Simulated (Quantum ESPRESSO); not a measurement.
# HfN (F-43m) in Quantum ESPRESSO: further runs

Runs on HfN. Level: PBEsol+U. Tasks: single point.

All numbers are computed with Quantum ESPRESSO 7.5; they aren't measurements. Logs are shortened: lines on timing, memory, paths and dates and some standing lists are left out, and cuts for length are marked.

## 1. The structure

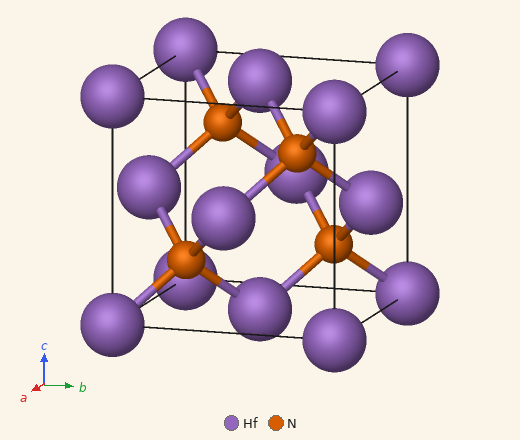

The structure, seen slightly off an axis (hafnium purple, nitrogen orange).

The cell comes from a database or a generator and needn't be the stable form of this composition.

## 2. Single point, PBEsol+U

pw.in reads:

```
&CONTROL
  calculation = 'scf'
  prefix = 'pwscf'
  outdir = './tmp'
  pseudo_dir = './pseudo'
  tprnfor = .true.
  tstress = .true.
  disk_io = 'nowf'
/
&SYSTEM
  ibrav = 0
  nat = 2
  ntyp = 2
  ecutwfc = 45
  ecutrho = 360
  nbnd = 18
  occupations = 'smearing'
  smearing = 'fd'
  degauss = 0.00367493
/
&ELECTRONS
  conv_thr = 4d-10
  electron_maxstep = 120
  mixing_beta = 0.3
/
ATOMIC_SPECIES
Hf   178.4900 hf_pbesol_v1.uspp.F.UPF
N     14.0070 n_pbesol_v1.2.uspp.F.UPF
CELL_PARAMETERS bohr
   0.0000000000    4.6389412647    4.6389412647
   4.6389412647    0.0000000000    4.6389412647
   4.6389412647    4.6389412647    0.0000000000
ATOMIC_POSITIONS bohr
Hf     0.0000000000    0.0000000000    0.0000000000
N      2.3194706324    2.3194706324    2.3194706324
K_POINTS automatic
9 9 9 0 0 0
HUBBARD {atomic}
U Hf-5d 4.0
```

Potentials or basis: GBRV 1.5 PBEsol.

Launch:

```sh
$ OMP_NUM_THREADS=1 mpirun -n 2 pw.x -nk 2 -in pw.in > pw.out
```

pw.out:

```text
This program is part of the open-source Quantum ESPRESSO suite
     for quantum simulation of materials; please cite
[... 6 lines left out ...]
     using ibrav=0 with symmetry is DISCOURAGED, use correct ibrav instead

     K-points division:     npool     =       2
     Subspace diagonalization in iterative solution of the eigenvalue problem:
     a serial algorithm will be used

     G-vector sticks info
     --------------------
     sticks:   dense  smooth     PW     G-vecs:    dense   smooth      PW
     Sum        1069     535    163                23049     8099    1459

     Using Slab Decomposition

     bravais-lattice index     =            0
     lattice parameter (alat)  =       6.5605  a.u.
     unit-cell volume          =     199.6580 (a.u.)^3
     number of atoms/cell      =            2
     number of atomic types    =            2
     number of electrons       =        17.00
     number of Kohn-Sham states=           18
     kinetic-energy cutoff     =      45.0000  Ry
     charge density cutoff     =     360.0000  Ry
     scf convergence threshold =      4.0E-10
     mixing beta               =       0.3000
     number of iterations used =            8  plain     mixing
     Exchange-correlation= SLA  PW   PSX  PSC
                           (   1   4  10   8   0   0   0)
     Hubbard projectors: atomic
     Hubbard parameters of DFT+U (Dudarev formulation) in eV:
     U(Hf-5d) =  4.0000

     Internal variables: lda_plus_u =T, lda_plus_u_kind = 0

     Internal variables: orbital_resolved =F, hub_pot_fix =F, apply_U = F

     celldm(1)=   6.560454  celldm(2)=   0.000000  celldm(3)=   0.000000
     celldm(4)=   0.000000  celldm(5)=   0.000000  celldm(6)=   0.000000

     crystal axes: (cart. coord. in units of alat)
               a(1) = (   0.000000   0.707107   0.707107 )
               a(2) = (   0.707107   0.000000   0.707107 )
               a(3) = (   0.707107   0.707107   0.000000 )

     reciprocal axes: (cart. coord. in units 2 pi/alat)
               b(1) = ( -0.707107  0.707107  0.707107 )
               b(2) = (  0.707107 -0.707107  0.707107 )
               b(3) = (  0.707107  0.707107 -0.707107 )

     PseudoPot. # 1 for Hf read from file:
     hf_pbesol_v1.uspp.F.UPF
     Pseudo is Ultrasoft + core correction, Zval = 12.0
     Generated by new atomic code, or converted to UPF format
     Using radial grid of  921 points,  8 beta functions with:
                l(1) =   0
                l(2) =   0
                l(3) =   0
                l(4) =   1
                l(5) =   1
                l(6) =   2
                l(7) =   2
                l(8) =   3
     Q(r) pseudized with  6 coefficients,  rinner =    1.200   1.200   1.200
                                                       1.200   1.200   1.200
                                                       1.200

     PseudoPot. # 2 for N  read from file:
     n_pbesol_v1.2.uspp.F.UPF
     Pseudo is Ultrasoft + core correction, Zval =  5.0
     Generated by new atomic code, or converted to UPF format
     Using radial grid of  729 points,  4 beta functions with:
                l(1) =   0
                l(2) =   0
                l(3) =   1
                l(4) =   1
     Q(r) pseudized with  8 coefficients,  rinner =    0.900   0.900   0.900
[... 55 lines left out ...]
     Check: negative core charge=   -0.000002

     Initial potential from superposition of free atoms

     starting charge      15.0000, renormalised to      17.0000

     negative rho (up, down):  1.197E-01 0.000E+00

     STARTING HUBBARD OCCUPATIONS:

     =================== HUBBARD OCCUPATIONS ===================
     ------------------------ ATOM    1 ------------------------
     Tr[ns(  1)] =   2.00000
     eigenvalues:
       0.200  0.200  0.200  0.200  0.200
     eigenvectors (columns):
       1.000  0.000  0.000  0.000  0.000
       0.000  1.000  0.000  0.000  0.000
       0.000  0.000  1.000  0.000  0.000
       0.000  0.000  0.000  1.000  0.000
       0.000  0.000  0.000  0.000  1.000
     occupation matrix ns (before diag.):
       0.200  0.000  0.000  0.000  0.000
       0.000  0.200  0.000  0.000  0.000
       0.000  0.000  0.200  0.000  0.000
       0.000  0.000  0.000  0.200  0.000
       0.000  0.000  0.000  0.000  0.200

     Number of occupied Hubbard levels =    2.0000

     Atomic wfc used for Hubbard projectors are NOT orthogonalized

     Starting wfcs are   17 randomized atomic wfcs +    1 random wfcs

     Self-consistent Calculation

     iteration #  1     ecut=    45.00 Ry     beta= 0.30
     Davidson diagonalization with overlap
     ethr =  1.00E-02,  avg # of iterations =  4.3

     =================== HUBBARD OCCUPATIONS ===================
     ------------------------ ATOM    1 ------------------------
     Tr[ns(  1)] =   2.73694
     eigenvalues:
       0.170  0.170  0.343  0.343  0.343
     eigenvectors (columns):
      -0.212  0.977 -0.000 -0.000 -0.000
      -0.000  0.000  0.243 -0.788  0.565
      -0.000  0.000  0.639 -0.308 -0.705
       0.977  0.212  0.000 -0.000  0.000
       0.000 -0.000 -0.730 -0.532 -0.429
     occupation matrix ns (before diag.):
[... 94 lines left out ...]
     iteration # 11     ecut=    45.00 Ry     beta= 0.30
     Davidson diagonalization with overlap
     ethr =  1.65E-11,  avg # of iterations =  1.3

     negative rho (up, down):  1.127E-01 0.000E+00

     End of self-consistent calculation

     =================== HUBBARD OCCUPATIONS ===================
     ------------------------ ATOM    1 ------------------------
     Tr[ns(  1)] =   3.90140
     eigenvalues:
       0.223  0.223  0.502  0.502  0.502
     eigenvectors (columns):
       0.121 -0.993 -0.000  0.000 -0.000
       0.000 -0.000  0.243 -0.968 -0.061
       0.000 -0.000  0.631  0.206 -0.748
      -0.993 -0.121  0.000 -0.000  0.000
      -0.000  0.000 -0.737 -0.144 -0.661
     occupation matrix ns (before diag.):
       0.223 -0.000 -0.000  0.000  0.000
      -0.000  0.502 -0.000  0.000  0.000
      -0.000 -0.000  0.502  0.000  0.000
       0.000  0.000  0.000  0.223 -0.000
       0.000  0.000  0.000 -0.000  0.502

     Number of occupied Hubbard levels =    3.9014

          k = 0.0000 0.0000 0.0000 (   965 PWs)   bands (ev):

   -48.7244 -17.2907 -17.2907 -17.2907  -2.1344   8.4454   8.4454   8.4454
    13.1123  16.9439  16.9439  20.4262  20.4262  20.4262  27.0670  27.0670
    27.0670  27.9315

          k = 0.0786 0.0786-0.0786 (   995 PWs)   bands (ev):
[... 199 lines left out ...]
   -48.6957 -17.6683 -17.5371 -17.4293  -0.6620   8.6495   9.0987  10.2945
    12.6598  15.7413  18.0070  19.0770  20.4596  23.0617  24.4746  25.9334
    26.0491  32.1848

     the Fermi energy is    14.0518 ev

!    total energy              =    -178.52616873 Ry
     estimated scf accuracy    <          6.6E-11 Ry
     smearing contrib. (-TS)   =      -0.00042362 Ry
     internal energy E=F+TS    =    -178.52574511 Ry

     The total energy is F=E-TS. E is the sum of the following terms:
     one-electron contribution =     -24.02294328 Ry
     hartree contribution      =      19.73340714 Ry
     xc contribution           =     -80.67130520 Ry
     ewald contribution        =     -93.88715627 Ry
     Hubbard energy            =       0.32225252 Ry

     convergence has been achieved in  11 iterations

     negative rho (up, down):  1.127E-01 0.000E+00

     Forces acting on atoms (cartesian axes, Ry/au):

     atom    1 type  1   force =    -0.00000000   -0.00000000    0.00000000
     atom    2 type  2   force =     0.00000000    0.00000000    0.00000000

     Total force =     0.000000     Total SCF correction =     0.000000

     Computing stress (Cartesian axis) and pressure

     negative rho (up, down):  1.127E-01 0.000E+00
          total   stress  (Ry/bohr**3)                   (kbar)     P=       16.39
   0.00011139   0.00000000   0.00000000           16.39        0.00        0.00
   0.00000000   0.00011139   0.00000000            0.00       16.39        0.00
   0.00000000   0.00000000   0.00011139            0.00        0.00       16.39

=------------------------------------------------------------------------------=
   JOB DONE.
=------------------------------------------------------------------------------=
```

It took 10 s on 2 MPI ranks of Arm Neoverse V1, shared host; peak memory 0.28 GiB.

Results:

```yaml
Free_energy: -2428.9723 eV
Pressure: 1.6 GPa
Band_gap_on_the_k_mesh: none (metal or under the smearing width)
```

Eigenvalues of the final occupation matrices:
```tsv
site	spin	trace	eigenvalues
Hf 1 5d	each	1.95	0.22 0.22 0.50 0.50 0.50
```

Caveat: U without spin polarisation on a metal has little footing. Spin-orbit coupling is left out, which matters for the levels of Hf.

## 3. Single point, PBEsol+U

Changes to pw.in since step 2:

```diff
@@ -38,2 +38,2 @@
 HUBBARD {atomic}
-U Hf-5d 4.0
+U Hf-5d 5.0
```

Potentials or basis: GBRV 1.5 PBEsol.

Launch:

```sh
$ OMP_NUM_THREADS=1 mpirun -n 2 pw.x -nk 2 -in pw.in > pw.out
```

It took 11 s on 2 MPI ranks of Arm Neoverse V1, shared host; peak memory 0.28 GiB.

The run converged. Its results:

```
Free energy            : -2427.8845 eV
Pressure               : 3.6 GPa
Band gap on the k mesh : none (metal or under the smearing width)
```

Levels at points of the mesh, in eV from the Fermi level:
```tsv
k point	band 6	band 7	band 8	band 9	band 10	band 11	band 12	band 13
(0.00, 0.00, 0.00)	-5.65	-5.65	-5.65	-0.98	3.14	3.14	6.33	6.33
```

Eigenvalues of the final occupation matrices:
```
   site  spin  trace               eigenvalues
Hf 1 5d  each   1.94  0.21 0.21 0.51 0.51 0.51
```

Caveat: U without spin polarisation on a metal has little footing.
